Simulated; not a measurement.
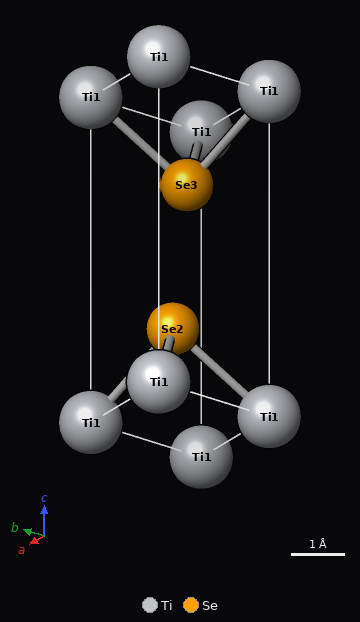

Figure 1. The input geometry (ball-and-stick view of the cell of the calculation, seen at an oblique angle; atoms are numbered from 1 in the order of the input). An atom can appear more than once, as a periodic image. Near neighbours in the periodic cell (some may lie outside the picture): Ti has 6 Se at 2.53 Å; Se has 3 Ti at 2.53 Å.

**TiSe2: geometry relaxation (part 1 of 2)**

TiSe2 (P-3m1, 3 atoms in the cell), computed with DFT r2SCAN, scalar-relativistic, plane waves, PAW, no spin polarisation.

The structure was made by swapping elements on the sites of another compound; it need not be a known phase. It belongs to a series of runs on one base structure; here: V -> Ti on all its sites, cell and atoms relaxed. Figures and captions count atoms from 1; the log counts them from 0 in places.

**Output**
```
Engine: dft, aarch64-unknown-linux-gnu
Pseudopotentials: kind: paw
Pseudopotential: Ti, paw, valence charge 12, recommended cutoff 500 eV (meta_gga), Ti.paw
Pseudopotential: Se, paw, valence charge 16, recommended cutoff 500 eV (meta_gga), Se.paw
Functional definition: r2SCAN
  parameter k0 = 0.174
  parameter k1 = 0.065
  parameter a1 = 4.9479
  exchange = r2scan_x(k0 = k0, k1 = k1, a1 = a1)
  correlation = r2scan_c
Crystal: 3 atoms, lattice volume = 66.923 Å³
Basis set: ecut = 500 eV, 1703 PW (Γ), exchange–correlation on 108×108×192 points (64 copies of the dense FFT grid, shifted against one another)
Bands: 27, of which v1, the nominal top of the filled ones, is band 22 counted from 1 (21 counted from 0)
Symmetry: 12 space group operations
Space group: P-3m1 (ITA 164), of the structure as read, at distance tolerance 4.1e-5 Å
k-points: 131 of 1152
Non-local potential: Ti, projectors of the file, l = 0: 3, l = 1: 2, l = 2: 3, l = 3: 1
Non-local potential: Se, projectors of the file, l = 0: 2, l = 1: 2, l = 2: 3, l = 3: 1
PAW form: soft (Blöchl's): semilocal exchange-correlation on the pseudo side does not see the compensation charge
PAW frozen core: Ti, regenerated for the run's functional (the file was generated under x = pbe(κ = 0.804, μ = 0.2195149727645171), c = pbe(β = 0.06672455060314922))
PAW frozen core: Se, regenerated for the run's functional (the file was generated under x = pbe(κ = 0.804, μ = 0.2195149727645171), c = pbe(β = 0.06672455060314922))
PAW one-centre angular grid: Ti, 590 points (default); XC on 160 Gauss nodes
PAW one-centre angular grid: Se, 590 points (default); XC on 160 Gauss nodes
Initial density: superposition of atomic densities (neutral atoms: chi_scale 0, normalization atom), corrected by the library's trained network
Initial wavefunctions: pseudopotential atomic-orbital guess
Functional: x = r2scan, c = r2scan; τ floored in thin density (d = 2e-4 eV/Å³)
SCF iter   1: F=—  HF=-13464.536313 eV  |F-HF|=—  |Δ(HF+E_count)|=         —  Δρ=2.49e-2  dr2=8.63e-1  dr2_τ=3.53e-2  ethr=1.77e-3  ⟨swp⟩=5.0  Hψ=13188  notcnv=0
preconditioner: auto → LDOS  [metal: Δε(μ)=0.027 eV  Ē_g=8.042 eV  σ=0.100 eV  W_gap=0.15  n_scr=22 (ndim 8)  ℏωp=18.2 eV  f_vac=0.093  D(μ)=0.36/eV (n_scr^D=2)  β→1.0]
SCF iter   2: F=—  HF=-13465.690434 eV  |F-HF|=—  |Δ(HF+E_count)|=    1.15e0  Δρ=1.00e-1  dr2=1.42e1  dr2_τ=3.91e-1  ethr=1.77e-3  ⟨swp⟩=3.1  Hψ=8543  notcnv=0  defer=95  recentre
SCF iter   3: F=—  HF=-13464.500858 eV  |F-HF|=—  |Δ(HF+E_count)|=    1.19e0  Δρ=9.34e-3  dr2=1.14e-1  dr2_τ=1.12e-3  ethr=1.77e-3  ⟨swp⟩=3.2  Hψ=7290  notcnv=0  defer=90
SCF iter   4: F=—  HF=-13464.488152 eV  |F-HF|=—  |Δ(HF+E_count)|=   1.27e-2  Δρ=6.54e-4  dr2=5.24e-4  dr2_τ=1.03e-5  ethr=2.60e-4  ⟨swp⟩=2.0  Hψ=5028  notcnv=0  defer=85
SCF iter   5: F=—  HF=-13464.488091 eV  |F-HF|=—  |Δ(HF+E_count)|=   6.02e-5  Δρ=4.84e-4  dr2=4.85e-4  dr2_τ=8.14e-6  ethr=1.19e-6  ⟨swp⟩=2.0  Hψ=6203  notcnv=0  defer=85
SCF iter   6: F=—  HF=-13464.488057 eV  |F-HF|=—  |Δ(HF+E_count)|=   3.42e-5  Δρ=3.57e-4  dr2=1.75e-4  dr2_τ=1.80e-6  ethr=1.10e-6  ⟨swp⟩=1.1  Hψ=3463  notcnv=0  defer=85
SCF iter   7: F=—  HF=-13464.488036 eV  |F-HF|=—  |Δ(HF+E_count)|=   2.11e-5  Δρ=7.31e-5  dr2=6.89e-6  dr2_τ=6.98e-8  ethr=3.98e-7  ⟨swp⟩=1.7  Hψ=3604  notcnv=0  defer=85
SCF iter   8: F=—  HF=-13464.488040 eV  |F-HF|=—  |Δ(HF+E_count)|=   3.55e-6  Δρ=4.01e-5  dr2=2.05e-6  dr2_τ=3.60e-8  ethr=1.56e-8  ⟨swp⟩=1.3  Hψ=3511  notcnv=0  defer=85
SCF iter   9: F=—  HF=-13464.488040 eV  |F-HF|=—  |Δ(HF+E_count)|=   2.04e-7  Δρ=1.32e-5  dr2=2.24e-7  dr2_τ=3.14e-9  ethr=4.65e-9  ⟨swp⟩=1.7  Hψ=3562  notcnv=0  defer=85
SCF iter  10: F=-13464.488040 eV  HF=-13464.488040 eV  |F-HF|=2.58e-10  |Δ(HF+E_count)|=   2.25e-8  Δρ=6.61e-7  dr2=4.32e-10  dr2_τ=6.07e-12  ethr=2.27e-10  ⟨swp⟩=10.5  Hψ=19409  notcnv=0
SCF 1 converged in 10 iterations: F = -13464.488040 eV  dr2 = 4.32e-10
  greatest PAW one-centre occupation: 1.000 electrons in one spin orbital (limit 2), on the Ti atom at site 0 (counted from 0), in its partial waves of l = 1
relax step   1: F+E_penalty+E_count = -13464.48803956 eV  Δ(F+E_penalty+E_count) = +0.000e0 eV  max|allowed force component| = 1.113e-1 eV/Å  Δτ_max = 0.0000 Å  P = +3.127 GPa  Ω = 66.923 Å³  (10 SCF iters, dr2 threshold 1.00e-7 eV, accepted)
Crystal: 3 atoms, lattice volume = 73.177 Å³
Basis set: ecut = 500 eV, 1883 PW (Γ), exchange–correlation on 108×108×192 points (64 copies of the dense FFT grid, shifted against one another)
Initial density: handed on by an earlier stage of this run
Initial wavefunctions: those handed on with the density
iter 1 solved again at ethr=1.84e-3 eV; its pass at ethr=3.10e-3 eV (dr2=8.11e-1 eV) is discarded
SCF iter   1: F=—  HF=-13464.405343 eV  |F-HF|=—  |Δ(HF+E_count)|=         —  Δρ=1.90e-2  dr2=8.07e-1  dr2_τ=1.48e-1  ethr=1.84e-3  ⟨swp⟩=1.0  Hψ=17752  notcnv=0
preconditioner: auto → Resta (q_TF=auto, 2.507 Å⁻¹)  ε∞=6.4  [insulator: Δε(μ)=0.287 eV  Ē_g=7.500 eV  σ=0.100 eV  W_gap=0.96  n_scr=22 (ndim 8)  ℏωp=17.4 eV  f_vac=0.149  D(μ)=0.02/eV (n_scr^D=0)  ε∞_Penn≈6.4]
SCF iter   2: F=—  HF=-13464.546573 eV  |F-HF|=—  |Δ(HF+E_count)|=   1.41e-1  Δρ=1.84e-2  dr2=3.35e-1  dr2_τ=3.00e-2  ethr=1.83e-3  ⟨swp⟩=2.1  Hψ=4969  notcnv=0
preconditioner: auto → LDOS  [metal: Δε(μ)=0.009 eV  Ē_g=7.071 eV  σ=0.100 eV  W_gap=0.05  n_scr=22 (ndim 8)  ℏωp=17.4 eV  f_vac=0.149  D(μ)=0.49/eV (n_scr^D=2)  β→1.0]
SCF iter   3: F=—  HF=-13464.505185 eV  |F-HF|=—  |Δ(HF+E_count)|=   4.14e-2  Δρ=4.88e-3  dr2=2.79e-2  dr2_τ=5.68e-4  ethr=7.60e-4  ⟨swp⟩=2.2  Hψ=5259  notcnv=0  defer=12
SCF iter   4: F=—  HF=-13464.503370 eV  |F-HF|=—  |Δ(HF+E_count)|=   1.81e-3  Δρ=1.18e-3  dr2=6.68e-4  dr2_τ=3.16e-5  ethr=6.35e-5  ⟨swp⟩=2.1  Hψ=4756  notcnv=0  defer=12
SCF iter   5: F=—  HF=-13464.503880 eV  |F-HF|=—  |Δ(HF+E_count)|=   5.10e-4  Δρ=3.16e-4  dr2=5.68e-5  dr2_τ=5.99e-6  ethr=1.52e-6  ⟨swp⟩=2.0  Hψ=6304  notcnv=0  defer=12
SCF iter   6: F=—  HF=-13464.503779 eV  |F-HF|=—  |Δ(HF+E_count)|=   1.01e-4  Δρ=1.05e-4  dr2=9.30e-6  dr2_τ=1.34e-7  ethr=1.29e-7  ⟨swp⟩=2.0  Hψ=6281  notcnv=0  defer=12
SCF iter   7: F=—  HF=-13464.503770 eV  |F-HF|=—  |Δ(HF+E_count)|=   8.46e-6  Δρ=2.37e-5  dr2=4.22e-7  dr2_τ=2.49e-8  ethr=2.11e-8  ⟨swp⟩=2.0  Hψ=6286  notcnv=0  defer=12
SCF iter   8: F=-13464.503770 eV  HF=-13464.503770 eV  |F-HF|=7.73e-8  |Δ(HF+E_count)|=   1.11e-7  Δρ=7.59e-6  dr2=5.86e-8  dr2_τ=1.57e-9  ethr=6.82e-10  ⟨swp⟩=9.3  Hψ=26943  notcnv=0
SCF 2 converged in 8 iterations: F = -13464.503770 eV  dr2 = 5.86e-8
  Residual-converged pass: ⟨swp⟩=1.0  Hψ=4061  notcnv=0  max |occ|·‖R‖ = 7.1e-9 eV (tolerance 1.0e-8 eV)  dr2=5.86e-8  dr2_τ=1.57e-9  dr2_onsite=5.34e-8  max |Δocc| = 5.7e-11
relax step   2: F+E_penalty+E_count = -13464.50377005 eV  Δ(F+E_penalty+E_count) = -1.573e-2 eV  max|allowed force component| = 2.275e-1 eV/Å  Δτ_max = 0.0701 Å  P = -0.874 GPa  Ω = 73.177 Å³  energy of the carried Pulay correction = -1.092e-3 eV  (8 SCF iters, dr2 threshold 3.00e-7 eV, accepted)
Crystal: 3 atoms, lattice volume = 70.225 Å³
Basis set: ecut = 500 eV, 1787 PW (Γ), exchange–correlation on 108×108×192 points (64 copies of the dense FFT grid, shifted against one another)
iter 1 solved again at ethr=3.88e-4 eV; its pass at ethr=3.10e-3 eV (dr2=1.71e-1 eV) is discarded
SCF iter   1: F=—  HF=-13464.545448 eV  |F-HF|=—  |Δ(HF+E_count)|=         —  Δρ=8.91e-3  dr2=1.71e-1  dr2_τ=3.39e-2  ethr=3.88e-4  ⟨swp⟩=1.0  Hψ=19866  notcnv=0
preconditioner: auto → LDOS  [metal: Δε(μ)=0.022 eV  Ē_g=7.303 eV  σ=0.100 eV  W_gap=0.12  n_scr=22 (ndim 8)  ℏωp=17.7 eV  f_vac=0.100  D(μ)=0.41/eV (n_scr^D=2)  β→1.0]
SCF iter   2: F=—  HF=-13464.720382 eV  |F-HF|=—  |Δ(HF+E_count)|=   1.75e-1  Δρ=2.71e-2  dr2=1.43e0  dr2_τ=3.27e-2  ethr=3.88e-4  ⟨swp⟩=3.9  Hψ=7998  notcnv=0  recentre
preconditioner: auto → Resta (q_TF=auto, 2.524 Å⁻¹)  ε∞=6.2  [insulator: Δε(μ)=0.174 eV  Ē_g=7.781 eV  σ=0.100 eV  W_gap=0.78  n_scr=22 (ndim 8)  ℏωp=17.7 eV  f_vac=0.105  D(μ)=0.08/eV (n_scr^D=0)  ε∞_Penn≈6.2  β→0.5]
SCF iter   3: F=—  HF=-13464.533832 eV  |F-HF|=—  |Δ(HF+E_count)|=   1.87e-1  Δρ=2.05e-3  dr2=2.20e-3  dr2_τ=5.18e-5  ethr=3.88e-4  ⟨swp⟩=2.1  Hψ=5595  notcnv=0  defer=61
SCF iter   4: F=—  HF=-13464.534793 eV  |F-HF|=—  |Δ(HF+E_count)|=   9.60e-4  Δρ=2.01e-3  dr2=6.08e-3  dr2_τ=1.60e-4  ethr=5.01e-6  ⟨swp⟩=2.9  Hψ=6588  notcnv=0  defer=61
SCF iter   5: F=—  HF=-13464.534130 eV  |F-HF|=—  |Δ(HF+E_count)|=   6.63e-4  Δρ=2.99e-4  dr2=9.44e-5  dr2_τ=2.81e-6  ethr=5.01e-6  ⟨swp⟩=2.0  Hψ=4248  notcnv=0  defer=64
SCF iter   6: F=—  HF=-13464.534154 eV  |F-HF|=—  |Δ(HF+E_count)|=   2.41e-5  Δρ=2.18e-4  dr2=6.39e-5  dr2_τ=2.37e-6  ethr=2.15e-7  ⟨swp⟩=2.1  Hψ=5132  notcnv=0  defer=64
SCF iter   7: F=—  HF=-13464.534149 eV  |F-HF|=—  |Δ(HF+E_count)|=   4.87e-6  Δρ=3.98e-5  dr2=2.20e-6  dr2_τ=2.05e-7  ethr=1.45e-7  ⟨swp⟩=2.1  Hψ=4795  notcnv=0  defer=64
SCF iter   8: F=—  HF=-13464.534150 eV  |F-HF|=—  |Δ(HF+E_count)|=   4.67e-7  Δρ=2.00e-5  dr2=6.48e-7  dr2_τ=3.65e-9  ethr=5.01e-9  ⟨swp⟩=2.0  Hψ=4414  notcnv=0  defer=64
SCF iter   9: F=-13464.534150 eV  HF=-13464.534150 eV  |F-HF|=9.02e-8  |Δ(HF+E_count)|=   7.76e-8  Δρ=8.82e-6  dr2=1.21e-7  dr2_τ=1.15e-9  ethr=6.82e-10  ⟨swp⟩=10.9  Hψ=21626  notcnv=0
SCF 3 converged in 9 iterations: F = -13464.534150 eV  dr2 = 1.21e-7
relax step   3: F+E_penalty+E_count = -13464.53414976 eV  Δ(F+E_penalty+E_count) = -3.038e-2 eV  max|allowed force component| = 2.593e-2 eV/Å  Δτ_max = 0.0565 Å  P = -0.382 GPa  Ω = 70.225 Å³  energy of the carried Pulay correction = -5.891e-4 eV  (9 SCF iters, dr2 threshold 3.00e-7 eV, accepted)
Crystal: 3 atoms, lattice volume = 69.604 Å³
iter 1 solved again at ethr=1.33e-5 eV; its pass at ethr=3.10e-3 eV (dr2=5.84e-3 eV) is discarded
SCF iter   1: F=—  HF=-13464.534202 eV  |F-HF|=—  |Δ(HF+E_count)|=         —  Δρ=1.57e-3  dr2=5.63e-3  dr2_τ=1.17e-3  ethr=1.33e-5  ⟨swp⟩=2.0  Hψ=15311  notcnv=0
preconditioner: auto → LDOS  [metal: Δε(μ)=0.022 eV  Ē_g=7.403 eV  σ=0.100 eV  W_gap=0.12  n_scr=22 (ndim 8)  ℏωp=17.8 eV  f_vac=0.099  D(μ)=0.40/eV (n_scr^D=2)  β→1.0]
SCF iter   2: F=—  HF=-13464.541426 eV  |F-HF|=—  |Δ(HF+E_count)|=   7.22e-3  Δρ=5.39e-3  dr2=5.44e-2  dr2_τ=1.25e-3  ethr=1.28e-5  ⟨swp⟩=3.0  Hψ=7388  notcnv=0  recentre
SCF iter   3: F=—  HF=-13464.534846 eV  |F-HF|=—  |Δ(HF+E_count)|=   6.58e-3  Δρ=3.68e-4  dr2=1.76e-4  dr2_τ=1.30e-6  ethr=1.28e-5  ⟨swp⟩=2.0  Hψ=4998  notcnv=0
SCF iter   4: F=—  HF=-13464.534841 eV  |F-HF|=—  |Δ(HF+E_count)|=   4.91e-6  Δρ=7.22e-5  dr2=2.31e-6  dr2_τ=2.31e-7  ethr=4.00e-7  ⟨swp⟩=2.0  Hψ=4439  notcnv=0
SCF iter   5: F=—  HF=-13464.534843 eV  |F-HF|=—  |Δ(HF+E_count)|=   1.24e-6  Δρ=1.89e-5  dr2=4.15e-7  dr2_τ=1.51e-8  ethr=6.82e-10  ⟨swp⟩=10.0  Hψ=32471  notcnv=0
SCF iter   6: F=-13464.534842 eV  HF=-13464.534842 eV  |F-HF|=4.37e-9  |Δ(HF+E_count)|=   8.37e-8  Δρ=4.63e-6  dr2=7.11e-9  dr2_τ=7.96e-10  ethr=6.82e-10  ⟨swp⟩=9.0  Hψ=26201  notcnv=0
SCF 4 converged in 6 iterations: F = -13464.534842 eV  dr2 = 7.11e-9
  Residual-converged pass: ⟨swp⟩=1.0  Hψ=4062  notcnv=0  max |occ|·‖R‖ = 7.0e-9 eV (tolerance 1.0e-8 eV)  dr2=7.11e-9  dr2_τ=7.96e-10  dr2_onsite=3.15e-9  max |Δocc| = 4.1e-11
relax step   4: F+E_penalty+E_count = -13464.53484247 eV  Δ(F+E_penalty+E_count) = -6.927e-4 eV  max|allowed force component| = 9.588e-4 eV/Å  Δτ_max = 0.0068 Å  P = +0.003 GPa  Ω = 69.604 Å³  energy of the carried Pulay correction = -4.804e-4 eV  (6 SCF iters, dr2 threshold 3.00e-7 eV, accepted)
Crystal: 3 atoms, lattice volume = 69.434 Å³
Basis set: ecut = 500 eV, 1775 PW (Γ), exchange–correlation on 108×108×192 points (64 copies of the dense FFT grid, shifted against one another)
iter 1 solved again at ethr=4.26e-7 eV; its pass at ethr=3.10e-3 eV (dr2=1.87e-4 eV) is discarded
SCF iter   1: F=—  HF=-13464.534800 eV  |F-HF|=—  |Δ(HF+E_count)|=         —  Δρ=3.69e-4  dr2=1.95e-4  dr2_τ=1.73e-4  ethr=4.26e-7  ⟨swp⟩=2.0  Hψ=15790  notcnv=0
preconditioner: auto → LDOS  [metal: Δε(μ)=0.022 eV  Ē_g=7.418 eV  σ=0.100 eV  W_gap=0.12  n_scr=22 (ndim 8)  ℏωp=17.8 eV  f_vac=0.097  D(μ)=0.40/eV (n_scr^D=2)  β→1.0]
SCF iter   2: F=—  HF=-13464.535160 eV  |F-HF|=—  |Δ(HF+E_count)|=   3.60e-4  Δρ=7.96e-4  dr2=1.43e-3  dr2_τ=2.56e-5  ethr=4.26e-7  ⟨swp⟩=2.1  Hψ=5796  notcnv=0  recentre
SCF iter   3: F=—  HF=-13464.534972 eV  |F-HF|=—  |Δ(HF+E_count)|=   1.88e-4  Δρ=1.85e-4  dr2=3.46e-5  dr2_τ=7.47e-7  ethr=4.26e-7  ⟨swp⟩=3.0  Hψ=6682  notcnv=0
SCF iter   4: F=—  HF=-13464.534971 eV  |F-HF|=—  |Δ(HF+E_count)|=   1.31e-6  Δρ=3.97e-5  dr2=4.84e-7  dr2_τ=5.91e-8  ethr=7.85e-8  ⟨swp⟩=2.0  Hψ=4184  notcnv=0
SCF iter   5: F=—  HF=-13464.534971 eV  |F-HF|=—  |Δ(HF+E_count)|=   1.29e-7  Δρ=8.76e-6  dr2=5.68e-8  dr2_τ=2.62e-9  ethr=1.10e-9  ⟨swp⟩=3.0  Hψ=6500  notcnv=0
SCF iter   6: F=—  HF=-13464.534971 eV  |F-HF|=—  |Δ(HF+E_count)|=   2.26e-8  Δρ=2.17e-6  dr2=4.54e-9  dr2_τ=2.50e-10  ethr=1.29e-10  ⟨swp⟩=2.0  Hψ=4522  notcnv=0
SCF iter   7: F=—  HF=-13464.534971 eV  |F-HF|=—  |Δ(HF+E_count)|=  9.97e-10  Δρ=5.95e-7  dr2=4.17e-10  dr2_τ=6.52e-12  ethr=1.03e-11  ⟨swp⟩=3.0  Hψ=6450  notcnv=0
SCF iter   8: F=-13464.534971 eV  HF=-13464.534971 eV  |F-HF|=1.46e-11  |Δ(HF+E_count)|=  7.64e-11  Δρ=1.17e-7  dr2=1.90e-11  dr2_τ=2.75e-13  ethr=1.00e-12  ⟨swp⟩=6.0  Hψ=16295  notcnv=0
SCF 5 converged in 8 iterations: F = -13464.534971 eV  dr2 = 1.90e-11
relax step   5: F+E_penalty+E_count = -13464.53497075 eV  Δ(F+E_penalty+E_count) = -1.283e-4 eV  max|allowed force component| = 1.277e-3 eV/Å  Δτ_max = 0.0038 Å  P = +0.014 GPa  Ω = 69.434 Å³  energy of the carried Pulay correction = -4.505e-4 eV  (8 SCF iters, accepted)
Initial wavefunctions: pseudopotential atomic-orbital guess (no wavefunctions were taken with the density)
iter 1 solved again at ethr=1.06e-7 eV; its pass at ethr=3.10e-3 eV (dr2=4.68e-5 eV) is discarded
SCF iter   1: F=—  HF=-13464.535255 eV  |F-HF|=—  |Δ(HF+E_count)|=         —  Δρ=1.95e-4  dr2=7.90e-7  dr2_τ=3.85e-6  ethr=1.06e-7  ⟨swp⟩=3.4  Hψ=21652  notcnv=0
preconditioner: auto → LDOS  [metal: Δε(μ)=0.022 eV  Ē_g=7.419 eV  σ=0.100 eV  W_gap=0.12  n_scr=22 (ndim 8)  ℏωp=17.8 eV  f_vac=0.097  D(μ)=0.40/eV (n_scr^D=2)  β→1.0]
SCF iter   2: F=—  HF=-13464.535506 eV  |F-HF|=—  |Δ(HF+E_count)|=   2.51e-4  Δρ=1.42e-5  dr2=1.68e-7  dr2_τ=7.66e-9  ethr=1.80e-9  ⟨swp⟩=2.0  Hψ=6441  notcnv=0
SCF iter   3: F=—  HF=-13464.535506 eV  |F-HF|=—  |Δ(HF+E_count)|=   8.78e-8  Δρ=2.63e-5  dr2=9.19e-7  dr2_τ=3.04e-8  ethr=3.82e-10  ⟨swp⟩=2.0  Hψ=6430  notcnv=0  recentre
SCF iter   4: F=—  HF=-13464.535506 eV  |F-HF|=—  |Δ(HF+E_count)|=   1.39e-7  Δρ=3.35e-6  dr2=9.74e-9  dr2_τ=1.68e-9  ethr=3.82e-10  ⟨swp⟩=2.0  Hψ=4990  notcnv=0
SCF iter   5: F=—  HF=-13464.535506 eV  |F-HF|=—  |Δ(HF+E_count)|=   2.98e-8  Δρ=6.61e-7  dr2=1.74e-10  dr2_τ=4.25e-11  ethr=2.21e-11  ⟨swp⟩=2.0  Hψ=4318  notcnv=0
SCF iter   6: F=-13464.535506 eV  HF=-13464.535506 eV  |F-HF|=2.18e-11  |Δ(HF+E_count)|=  8.29e-10  Δρ=1.65e-7  dr2=1.32e-11  dr2_τ=1.11e-12  ethr=1.00e-12  ⟨swp⟩=6.1  Hψ=16474  notcnv=0
SCF 6 converged in 6 iterations: F = -13464.535506 eV  dr2 = 1.32e-11
relax step   6: F+E_penalty+E_count = -13464.53550613 eV  Δ(F+E_penalty+E_count) = -5.354e-4 eV  max|allowed force component| = 1.376e-3 eV/Å  Δτ_max = 0.0000 Å  P = +0.016 GPa  Ω = 69.434 Å³  stress off target by 4.03e-2 GPa  SCF on the basis re-selected at this cell (its energy is not comparable with the rows above)  (6 SCF iters)
```

Timing: the r2SCAN cell relaxation behind this (3 atoms in its input) took 2.7 min of wall time on one thread of Arm Neoverse V2, with a peak memory of 0.68 GiB. The command was `dft run input.yaml --threads 1 --pin off --max-ram 2560MiB --backend cpu --events-out ev --progress --plain --runs-dir out`. The host was shared, so the time is rough. The program was a development build.
